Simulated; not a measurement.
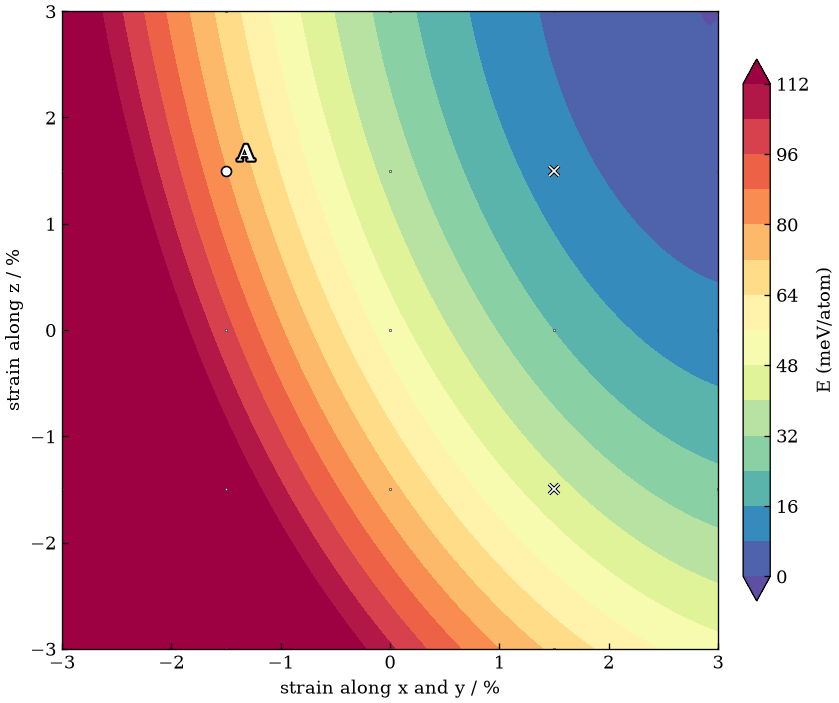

CaSnO3 (Pm-3m, No. 221; 5 atoms in the cell). The cell is strained homogeneously, by one strain along x and y and another along z, with fractional coordinates fixed (x, y and z along the cube axes). First axis: strain along x and y. Second axis: strain along z. Grid: 5 × 5 points. At 2 points there is no value. All energies are given in meV/atom relative to the lowest grid point. The reference cell is the one listed in the database, not relaxed at this level. All numbers below come from DFT PBE, scalar-relativistic, plane waves, PAW. Settings: cutoff 420 eV, k-mesh 6×6×6, gaussian smearing 0.05 eV, no spin polarisation.

The picture shows filled contours, crosses at grid points without a value, dots at the grid points, one colour for all values above the top of the scale, the point A. Between grid points the surface is interpolated.

Q: Is A at rest? If not, where is it pushed?

A: A, at strain along x and y = −1.5 %, strain along z = 1.5 %, is not a stationary point. The computed force is 35 meV/atom for each 1 % towards larger values of strain along x and y and 10 meV/atom for each 1 % towards larger values of strain along z.
